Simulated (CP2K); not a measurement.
**Energy of AlIr along an even scaling of the cell**

System: AlIr (Pm-3m, 2 atoms in the cell).
Method: Kohn-Sham DFT of a periodic cell, r2SCAN, GTH-SCAN with UZH-TZVP basis, no spin polarisation (CP2K 2026.2).

The 6 runs differ only in the geometry, by an even scaling of the cell at fixed fractional positions. The structure derives from a Materials Project entry.

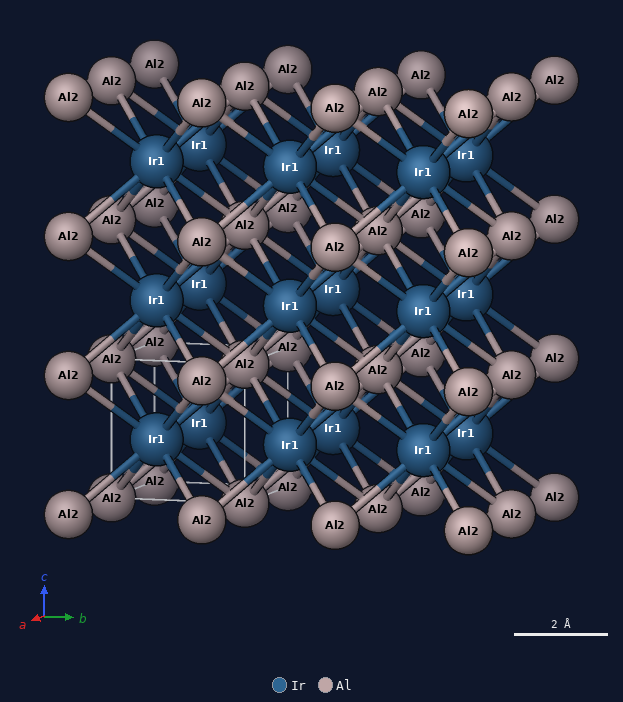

Figure 1. The structure of run 4 (ball-and-stick view of the cell of the calculation, repeated 2 × 3 × 3, seen slightly off an axis; atoms are numbered from 1 in the order of the input).

## Input of run 4
```
&GLOBAL
  PROJECT alir_eos
  RUN_TYPE ENERGY_FORCE
  PRINT_LEVEL LOW
&END GLOBAL
&FORCE_EVAL
  METHOD QS
  STRESS_TENSOR ANALYTICAL
  &DFT
    BASIS_SET_FILE_NAME BASIS_MOLOPT_UZH
    POTENTIAL_FILE_NAME POTENTIAL_UZH
    WFN_RESTART_FILE_NAME previous-RESTART.kp
    &MGRID
      CUTOFF 675
      REL_CUTOFF 60
      NGRIDS 5
    &END MGRID
    &QS
      METHOD GPW
      EPS_DEFAULT 1.0E-10
    &END QS
    &KPOINTS
      SCHEME MONKHORST-PACK 9 9 9
      GAMMA_CENTERED T
      SYMMETRY T
      SYMMETRY_BACKEND SPGLIB
    &END KPOINTS
    &SCF
      SCF_GUESS RESTART
      EPS_SCF 1.0E-6
      MAX_SCF 100
      ADDED_MOS 13
      CHOLESKY OFF
      EPS_EIGVAL 1.0E-7
      &DIAGONALIZATION ON
        ALGORITHM STANDARD
      &END DIAGONALIZATION
      &MIXING ON
        METHOD BROYDEN_MIXING
        ALPHA 0.4
        BETA 1.5
        NBUFFER 8
      &END MIXING
      &SMEAR ON
        METHOD FERMI_DIRAC
        ELECTRONIC_TEMPERATURE [K] 580.226
      &END SMEAR
    &END SCF
    &XC
      &XC_FUNCTIONAL
        &MGGA_X_R2SCAN
        &END MGGA_X_R2SCAN
        &MGGA_C_R2SCAN
        &END MGGA_C_R2SCAN
      &END XC_FUNCTIONAL
    &END XC
    &PRINT
      &KPOINTS ON
      &END KPOINTS
      &MULLIKEN ON
      &END MULLIKEN
      &MO ON
        ENERGIES T
        OCCUPATION_NUMBERS T
        &EACH
          QS_SCF 0
        &END EACH
        ADD_LAST NUMERIC
      &END MO
    &END PRINT
  &END DFT
  &SUBSYS
    &CELL
      A 3.0143869170 0.0000000000 0.0000000000
      B 0.0000000000 3.0143869170 0.0000000000
      C 0.0000000000 0.0000000000 3.0143869170
      PERIODIC XYZ
    &END CELL
    &COORD
      SCALED
      Ir  0.5000000000 0.5000000000 0.5000000000
      Al  0.0000000000 0.0000000000 0.0000000000
    &END COORD
    &KIND Ir
      BASIS_SET TZVP-MOLOPT-SCAN-GTH-q17
      POTENTIAL GTH-SCAN-q17
    &END KIND
    &KIND Al
      BASIS_SET TZVP-MOLOPT-SCAN-GTH-q3
      POTENTIAL GTH-SCAN-q3
    &END KIND
    &PRINT
      &ATOMIC_COORDINATES ON
      &END ATOMIC_COORDINATES
      &CELL ON
      &END CELL
    &END PRINT
  &END SUBSYS
  &PRINT
    &FORCES ON
    &END FORCES
    &STRESS_TENSOR ON
    &END STRESS_TENSOR
  &END PRINT
&END FORCE_EVAL
```

Command:
```bash
OMP_NUM_THREADS=1 cp2k.psmp -i alir_eos.inp -o alir_eos.out
```

Run 3 differs from it as follows:
```diff
-      A 3.0143869170 0.0000000000 0.0000000000
-      B 0.0000000000 3.0143869170 0.0000000000
-      C 0.0000000000 0.0000000000 3.0143869170
+      A 2.9744565609 0.0000000000 0.0000000000
+      B 0.0000000000 2.9744565609 0.0000000000
+      C 0.0000000000 0.0000000000 2.9744565609
```

## Results, with one run withheld

| run | volume per atom (Å³) | free energy per atom, from the lowest run given (meV) | pressure (GPa) |
| --- | --- | --- | --- |
| 1 | 12.621 | 16.07 | 12.86 |
| 2 | 12.890 | 0.00 | 6.39 |
| 3 | 13.158 | ? | ? |
| 4 | 13.695 | 9.02 | −9.12 |
| 5 | 13.964 | 27.81 | −13.23 |
| 6 | 14.232 | 53.13 | −16.91 |

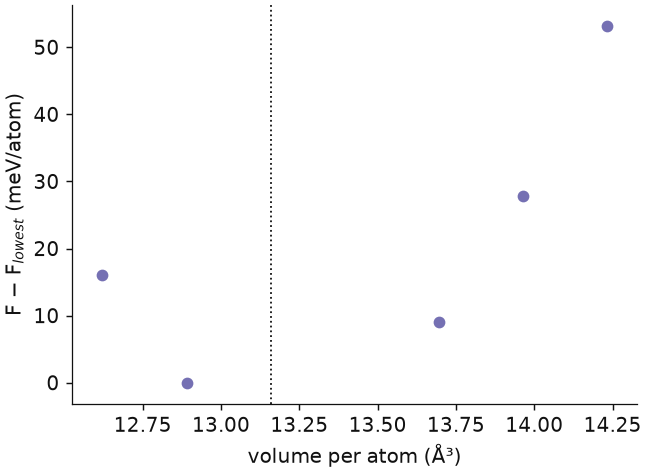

Figure 2. Free energy per atom of the runs given; the dotted line marks run 3.

Estimate the energy of run 3 from the others.

A cubic polynomial in V^(−2/3) (the Birch–Murnaghan form), fitted to the 5 runs given, misses them by at most 0.02 meV per atom. With x = V^(−2/3) − 0.17676 Å⁻², it reads F = −1.5957 − 3593.2 x + 7.5442e+05 x² + 1.0454e+06 x³ (meV per atom). At run 3 it gives −5.80 meV per atom, and the run itself gives −5.80. The slope of the fit gives a pressure −dF/dV of 0.65 GPa there, and the run prints 0.64 GPa. The fit has its minimum at 13.190 Å³ per atom, where V d²F/dV² gives 264 GPa: the bulk modulus at this level, since symmetry fixes the shape and the positions.

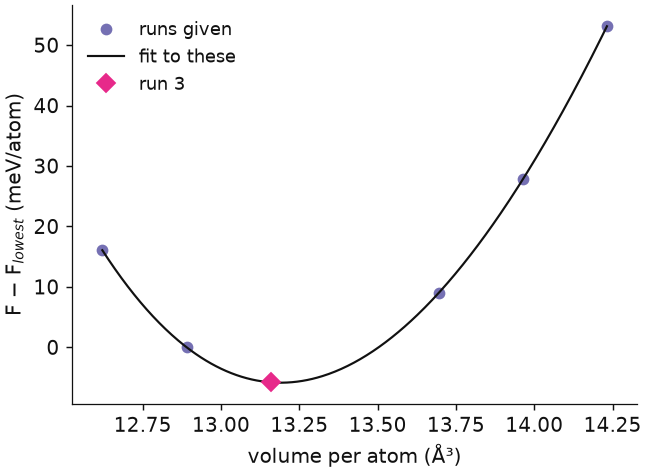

Figure 3. The fit and the withheld run.

## Some lines of the output (run 3)
```
[...]
  Step     Update method      Time    Convergence         Total energy    Change
  Fermi energy:                                                 0.53746166087171
  Total energy:                                              -107.10908754614485
  Total energy (extrapolated to T->0):                       -107.10903357412285
 MO| E(Fermi):            0.537462 a.u.         14.625076 eV
 MO| Band gap:            0.088720 a.u.          2.414186 eV
 MO| Band gap:            0.129346 a.u.          3.519692 eV
 MO| Band gap:            0.111040 a.u.          3.021540 eV
 MO| Band gap:            0.128303 a.u.          3.491303 eV
 MO| Band gap:            0.104489 a.u.          2.843295 eV
 MO| Band gap:            0.123916 a.u.          3.371921 eV
 MO| Band gap:            0.109628 a.u.          2.983123 eV
 MO| Band gap:            0.098731 a.u.          2.686615 eV
 MO| Band gap:            0.085269 a.u.          2.320292 eV
```

Notes: Spin–orbit coupling is left out, which matters for Ir.

Cost: 6 timed runs behind this (r2SCAN single point; inputs of 2 atoms) took 46 to 62 s of wall time each (median 50 s), on one thread of Arm Neoverse V2. The hosts were shared with other jobs.
